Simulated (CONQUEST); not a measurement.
**Hf: 7 runs along one coordinate**

System: Hf (4 atoms in the cell).
Method: Kohn-Sham DFT of a periodic cell, PBEsol, PseudoDojo NC PBEsol, no spin polarisation (CONQUEST 1.3).

The 7 runs differ only in the geometry, by an even scaling of the cell at fixed fractional positions. The structure derives from an entry of the Crystallography Open Database.

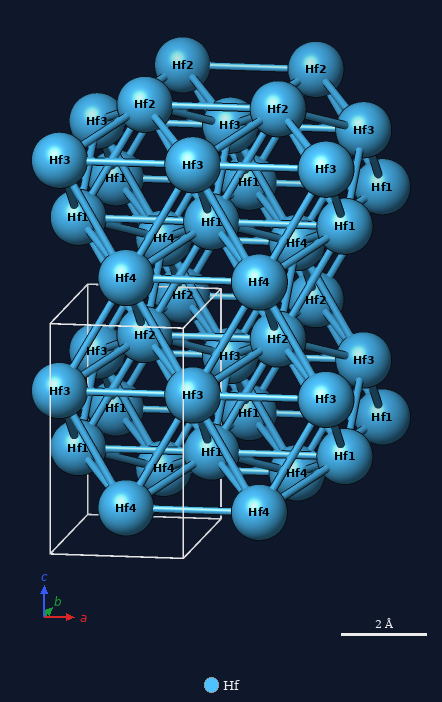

Figure 1. The structure of run 4 (ball-and-stick view of the cell of the calculation, repeated 2 × 2 × 2, seen slightly off an axis; atoms are numbered from 1 in the order of the input). An atom can appear more than once, as a periodic image.

**Input of run 4**
```
IO.Title Hf
IO.Coordinates coords.dat
IO.FractionalAtomicCoords T
IO.Iprint 2
IO.Iprint_init 1
General.NumberOfSpecies 1
General.PseudopotentialType hamann
AtomMove.TypeOfRun static
AtomMove.FullStress T
Grid.PointsAlongX 32
Grid.PointsAlongY 48
Grid.PointsAlongZ 60
DM.SolutionMethod diagon
Diag.MPMesh T
Diag.GammaCentred T
Diag.MPMeshX 8
Diag.MPMeshY 5
Diag.MPMeshZ 5
Diag.kT 0.00183747
minE.SCTolerance 1e-6
SC.MaxIters 100
IO.AtomChargeOutput T
%block ChemicalSpeciesLabel
1 178.490 Hf
%endblock
```

Command:
```bash
OMP_NUM_THREADS=1 Conquest
```

Lattice vectors (Å) and fractional positions of run 4:
```
   3.196700    0.000000    0.000000
   0.000000    5.057800    0.000000
   0.000000    0.000000    5.536847
Hf  0.000000  0.750000  0.333333
Hf  0.500000  0.750000  0.833333
Hf  0.000000  0.250000  0.666667
Hf  0.500000  0.250000  0.166667
```

Run 5 has the same physical settings and fractional positions; its lattice vectors (Å) are:
```
   3.217871    0.000000    0.000000
   0.000000    5.091296    0.000000
   0.000000    0.000000    5.573516
```

**Results, with one run withheld**

| run | volume per atom (Å³) | free energy per atom, from the lowest run given (meV) | pressure (GPa) |
| --- | --- | --- | --- |
| 1 | 21.037 | 9.76 | 4.35 |
| 2 | 21.485 | 1.28 | 1.71 |
| 3 | 21.933 | 0.00 | −0.71 |
| 4 | 22.380 | 5.19 | −2.96 |
| 5 | 22.828 | ? | ? |
| 6 | 23.276 | 32.84 | −6.80 |
| 7 | 23.723 | 54.36 | −8.61 |

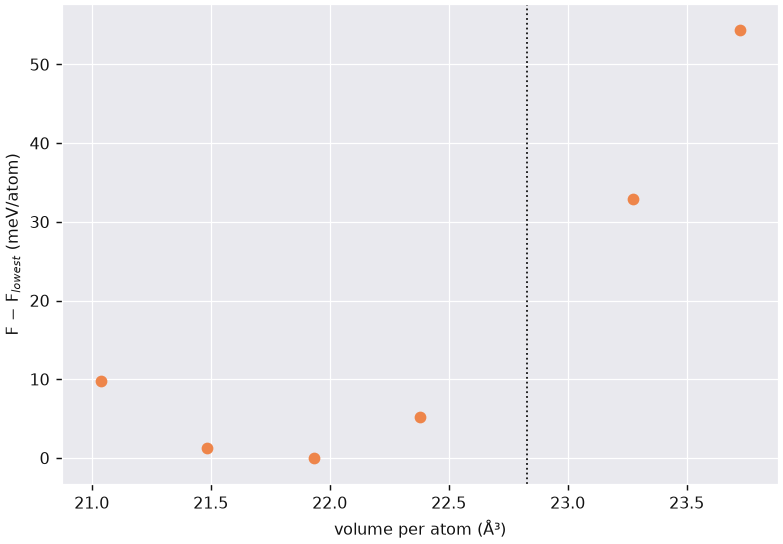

Figure 2. Free energy per atom of the runs given; the dotted line marks run 5.

Estimate the energy of run 5 from the others.

A cubic polynomial in V^(−2/3) (the Birch–Murnaghan form), fitted to the 6 runs given, misses them by at most 0.03 meV per atom. With x = V^(−2/3) − 0.12632 Å⁻², it reads F = 3.3801 − 4025.7 x + 1.0983e+06 x² − 2.522e+06 x³ (meV per atom). At run 5 it gives 16.30 meV per atom, and the run itself gives 16.31. The slope of the fit gives a pressure −dF/dV of −4.98 GPa there, and the run prints −5.04 GPa. The two needn't agree exactly: the fit is approximate, and the printed stress carries an error of its own. The fit has its minimum at 21.795 Å³ per atom, where V d²F/dV² gives 116 GPa. Cell shape and fractional positions are held, so this is the stiffness under even scaling; the relaxed bulk modulus wasn't computed.

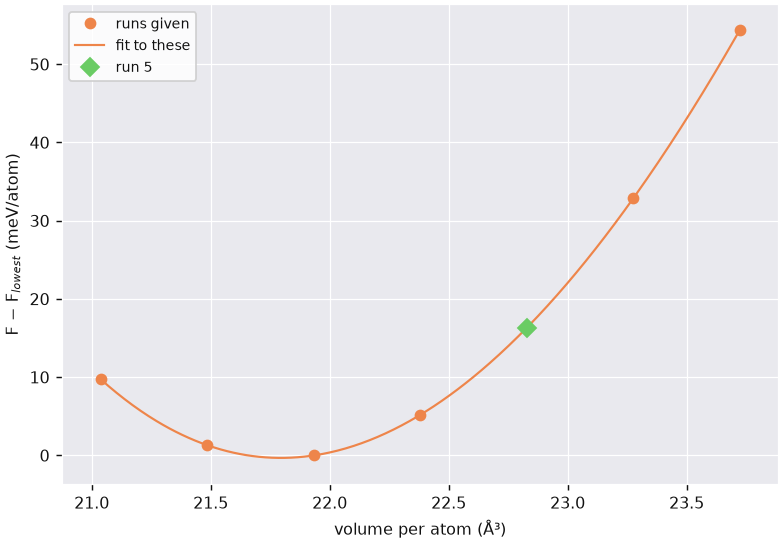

Figure 3. The fit and the withheld run.

**Some lines of the output (run 5)**
```
[...]
          DFT Total Energy                 :      -225.483146984299424 Ha
          Free Energy (E-TS)               :      -225.484772709878001 Ha
          DFT Total Energy                 :      -225.483864666729318 Ha
          Free Energy (E-TS)               :      -225.484741903224204 Ha
          DFT Total Energy                 :      -225.483869047977237 Ha
          Free Energy (E-TS)               :      -225.484741515134516 Ha
          DFT Total Energy                 :      -225.483868608952832 Ha
          Free Energy (E-TS)               :      -225.484741750715955 Ha
          DFT Total Energy                 :      -225.483869140603190 Ha
          Free Energy (E-TS)               :      -225.484741282004109 Ha
          DFT Total Energy                 :      -225.483868806544905 Ha
      | Free Energy as E-TS      =      -225.484741282004109 Ha
      |* DFT total energy        =      -225.483868806544905 Ha
    force: Average pressure:     -5.04285422 GPa
```

Notes: Spin–orbit coupling is left out, which matters for Hf. With a small basis of atomic orbitals these values can differ much from converged plane-wave results.

Timing: 7 timed runs behind this (PBEsol equation of state) took 69 to 90 s of wall time each (median 83 s), on one thread of Intel Xeon 6975P-C (Granite Rapids). The hosts were shared with other jobs.
